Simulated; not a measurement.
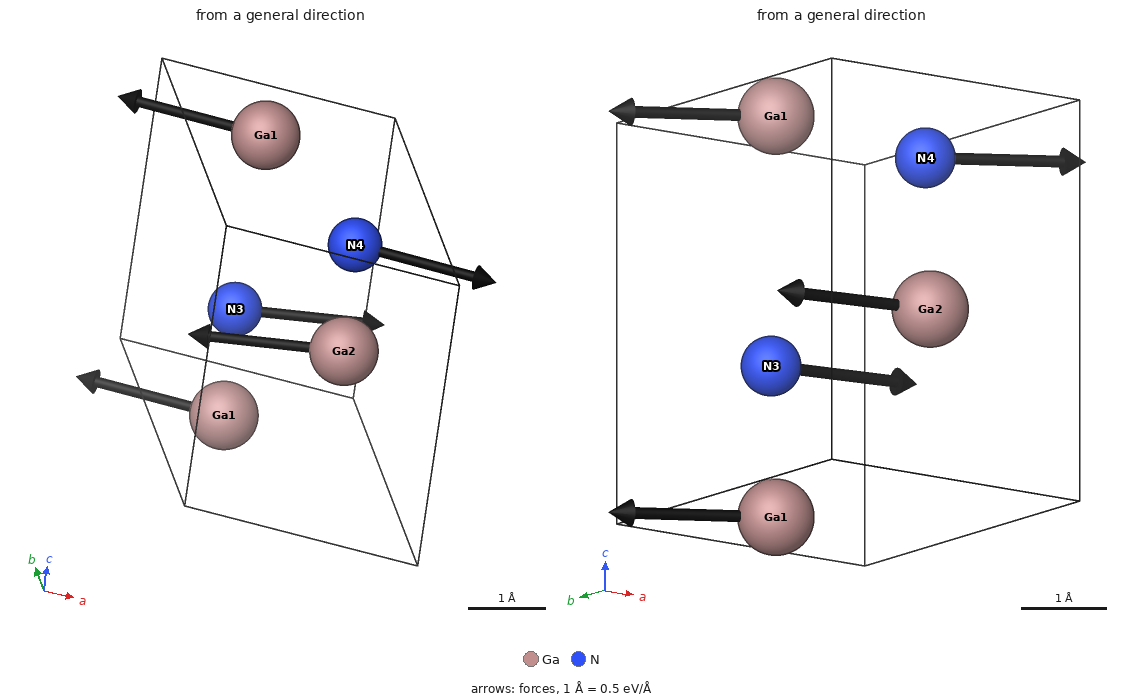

Spheres-only drawing of the structure, looking from two general directions. The edges of the simulation cell are marked. The arrows are the computed forces on the atoms.

System: GaN. Computational set-up: DFT r2SCAN, scalar-relativistic, plane waves, PAW, a kinetic-energy cutoff of 500 eV, k-point mesh 12×12×6, Gaussian smearing of 0.05 eV, no spin polarisation.

Q: Is the structure at a minimum of the energy?

A: No. The atoms still feel forces of up to about 0.83 eV/Å, far above a usual threshold of 0.01 to 0.03 eV/Å.

Q: Name the atom under the greatest force.

A: Ga1, Ga2, N3 and N4, about 0.83 eV/Å.

Q: How large is the mean force on each element?

A: Mean magnitudes: about Ga 0.82 eV/Å, N 0.83 eV/Å.

The cell started as a structure as deposited in the Crystallography Open Database. The cell was then strained or its atoms displaced on purpose. It went into a calculation with the program.

Time and hardware: the r2SCAN single point behind this (4 atoms in its input) needed 33 s of wall time on one thread of Intel Xeon Platinum 8488C (Sapphire Rapids), with a peak memory of 0.71 GiB. The host was shared, and the program was a development build.
